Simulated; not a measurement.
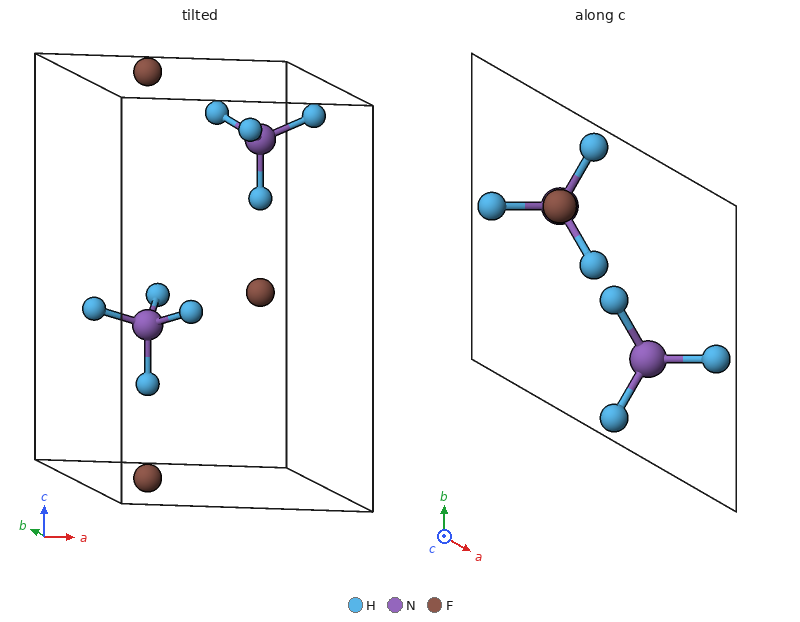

An orthographic ball-and-stick view of the structure, slightly off an axis and along the c axis. The conventional unit cell is outlined; an atom on or near a face, edge or corner is repeated at each equivalent position.

H4NF, space group P6_3mc (No. 186), a = 4.413 Å, b = 4.413 Å, c = 7.135 Å, α = 90.00°, β = 90.00°, γ = 120.00°. The initial geometry was a structure listed in the Materials Project. Earlier steps of the study may have refined or changed the cell and positions. A calculation with the program used it as input.

This one geometry was computed with an electronic-structure code (DFT, plane waves, PAW) at four levels of theory: PBE0, HSE06, PBE and r2SCAN.

Q: Which level gives the highest pressure at this volume, and what does that say about its equilibrium volume?

A: Highest: PBE (2.2 GPa), which points to the largest equilibrium volume. Lowest, with the smallest volume: PBE0 (0.2 GPa), HSE06 (0.2 GPa) and r2SCAN (0.3 GPa). Levels within 0.5 GPa of each other can't be told apart.

Q: How does the band gap change with the level of theory?

A: PBE: a gap of 6.03 eV, indirect; r2SCAN: a gap of 6.59 eV, indirect; HSE06: a gap of 7.85 eV, indirect; PBE0: a gap of 8.62 eV, indirect.

Q: Collect the results in a table.

A:
| level | cutoff (eV) | k-mesh of the run's cell | gap (eV) | pressure (GPa) |
| --- | --- | --- | --- | --- |
| PBE0 | 420 | 6×6×2 | 8.62 | 0.2 |
| HSE06 | 420 | 6×6×2 | 7.85 | 0.2 |
| PBE | 420 | 6×6×4 | 6.03 | 2.2 |
| r2SCAN | 500 | 6×6×4 | 6.59 | 0.3 |

Gaps are taken on the k-mesh, the band path or extra points of each run.

Wall time of the runs with 12 atoms in the input: PBE band structure, 5.4 s; r2SCAN single point, 10 s; HSE06 single point, 28 s; PBE0 single point, 36 s. They ran on one NVIDIA H100 GPU, with 2 threads of AMD EPYC 7R13 (Zen 3). Each time covers all that its run computed. The hosts were shared with other jobs. The program was a development build.
